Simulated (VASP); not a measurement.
**Energy of InAs along an even scaling of the cell**

System: InAs (Fm-3m, 2 atoms in the cell).
Method: Kohn-Sham DFT of a periodic cell, PBE, VASP PAW PBE potentials, recommended, no spin polarisation (VASP 6.6.1).

The 7 runs differ only in the geometry, by an even scaling of the cell at fixed fractional positions. The structure derives from a Materials Project entry.

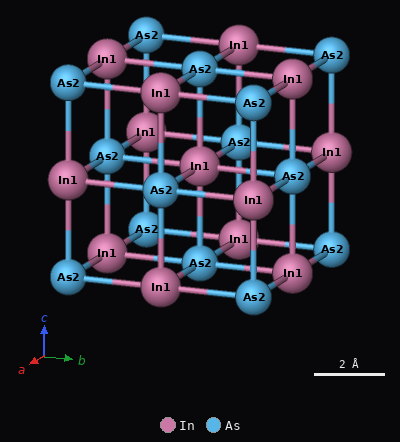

Figure 1. The structure of run 4 (ball-and-stick view of the cell 4 times as large as that of the calculation, set on its symmetry axes, seen slightly off an axis; atoms are numbered from 1 in the order of the input).

## INCAR of run 4
```
SYSTEM = InAs
PREC     = Accurate       ! precision mode
ENCUT    = 520            ! plane-wave cutoff, eV
EDIFF    = 1E-7           ! SCF threshold, eV
ISMEAR   = -1             ! smearing method
SIGMA    = 0.05           ! smearing width, eV
LREAL    = .False.        ! projectors in reciprocal space
LASPH    = .True.         ! aspherical terms in the spheres
NELM     = 80             ! most SCF steps
ALGO     = Normal         ! electronic algorithm
ISIF     = 2              ! what is computed and relaxed
LWAVE    = .False.        ! write WAVECAR
LCHARG   = .False.        ! write CHGCAR
GGA      = PE             ! functional
NBANDS   = 16             ! bands
```

## KPOINTS of run 4
```
Automatic mesh
0
Gamma
  8 8 8
  0 0 0
```

## POSCAR of run 4
```
InAs
1.0
    0.0000000000      2.8773040000      2.8773040000
    2.8773040000      0.0000000000      2.8773040000
    2.8773040000      2.8773040000      0.0000000000
In As
1 1
Direct
    0.5000000000      0.5000000000      0.5000000000
    0.0000000000      0.0000000000      0.0000000000
```

Command:
```bash
cat potpaw_PBE.64/In_d/POTCAR potpaw_PBE.64/As/POTCAR > POTCAR
mpirun -np 1 vasp_std > vasp.out
```

Run 3 has the same physical settings and fractional positions; its lattice vectors (Å) are:
```
   0.000000    2.857993    2.857993
   2.857993    0.000000    2.857993
   2.857993    2.857993    0.000000
```

## Results, with one run withheld

```csv
run,volume per atom (Å³),"free energy per atom, from the lowest run given (meV)",pressure (GPa)
1,22.392,18.77,4.39
2,22.868,8.08,2.75
3,23.344,?,?
4,23.821,0.00,0.00
5,24.297,1.64,−1.15
6,24.774,6.53,−2.17
7,25.250,14.27,−3.08
```

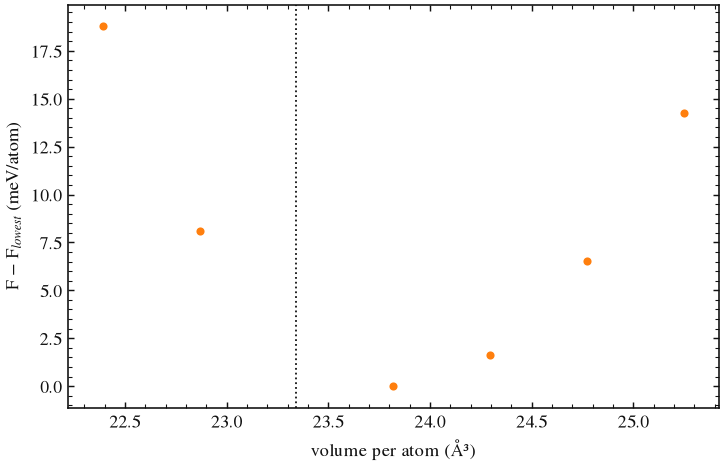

Figure 2. Free energy per atom of the runs given; the dotted line marks run 3.

Fit the runs given and predict run 3.

A cubic polynomial in V^(−2/3) (the Birch–Murnaghan form), fitted to the 6 runs given, misses them by under 0.01 meV per atom. With x = V^(−2/3) − 0.12064 Å⁻², it reads F = 0.0049711 − 145.89 x + 6.9871e+05 x² + 2.6742e+06 x³ (meV per atom). At run 3 it gives 1.99 meV per atom, and the run itself gives 1.99. The slope of the fit gives a pressure −dF/dV of 1.33 GPa there, and the run prints 1.29 GPa. The fit has its minimum at 23.834 Å³ per atom, where V d²F/dV² gives 60.9 GPa: the bulk modulus at this level, since symmetry fixes the shape and the positions.

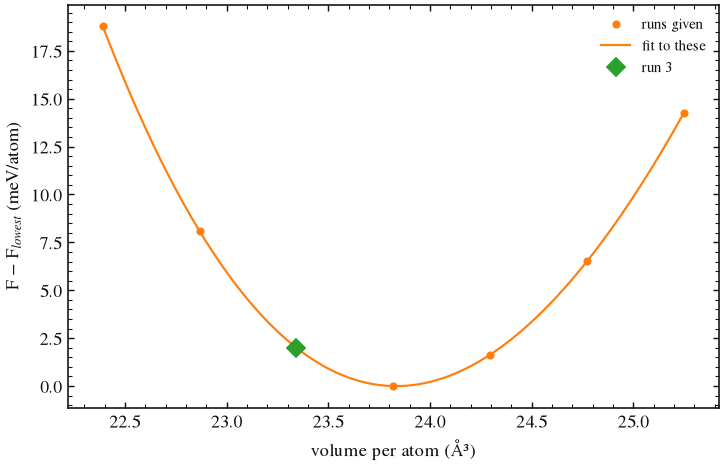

Figure 3. The fit and the withheld run.

## OSZICAR and lines of OUTCAR (run 3)
```
N       E                     dE             d eps       ncg     rms          rms(c)
DAV:   1     0.103418930899E+03    0.10342E+03   -0.89362E+03   936   0.133E+03
DAV:   2    -0.132133827308E+01   -0.10474E+03   -0.10069E+03  1000   0.297E+02
DAV:   3    -0.737408626430E+01   -0.60527E+01   -0.60046E+01  1216   0.683E+01
DAV:   4    -0.749771856971E+01   -0.12363E+00   -0.12360E+00  1064   0.104E+01
DAV:   5    -0.750291929717E+01   -0.52007E-02   -0.52006E-02  1328   0.200E+00    0.383E+00
DAV:   6    -0.731944634670E+01    0.18347E+00   -0.32101E-01  1328   0.958E+00    0.200E+00
DAV:   7    -0.731531338669E+01    0.41330E-02   -0.41189E-02  1264   0.175E+00    0.713E-01
DAV:   8    -0.731540063313E+01   -0.87246E-04   -0.32400E-03  1112   0.659E-01    0.123E-01
DAV:   9    -0.731555588168E+01   -0.15525E-03   -0.35123E-04  1264   0.215E-01    0.840E-02
DAV:  10    -0.731555584998E+01    0.31697E-07   -0.21320E-05  1208   0.373E-02    0.521E-02
DAV:  11    -0.731555750838E+01   -0.16584E-05   -0.32278E-06  1192   0.154E-02    0.136E-02
DAV:  12    -0.731555724431E+01    0.26407E-06   -0.17774E-06  1184   0.200E-02    0.517E-03
DAV:  13    -0.731555703127E+01    0.21305E-06   -0.10088E-07   848   0.280E-03    0.431E-03
DAV:  14    -0.731555708872E+01   -0.57458E-07   -0.22798E-08   624   0.122E-03
   1 F= -.73155571E+01 E0= -.73098092E+01  d E =-.114958E-01
[... from OUTCAR:]
  free energy    TOTEN  =        -7.31555709 eV
  energy without entropy =       -7.30406128  energy(sigma->0) =       -7.30980919
 E-fermi :   6.1561     XC(G=0): -10.1894     alpha+bet :-11.9640
  free  energy   TOTEN  =        -7.3155570887 eV
  energy  without entropy=       -7.3040612824  energy(sigma->0) =       -7.30980919
```

Wall times with 2 atoms in the input: PBE single point, 35 s; PBE equation of state (6 runs), 28 to 48 s each. They ran on one MPI rank of Intel Xeon Platinum 8175M (Skylake/Cascade Lake). Each time covers all that its run computed. The hosts were shared, so the times are rough.
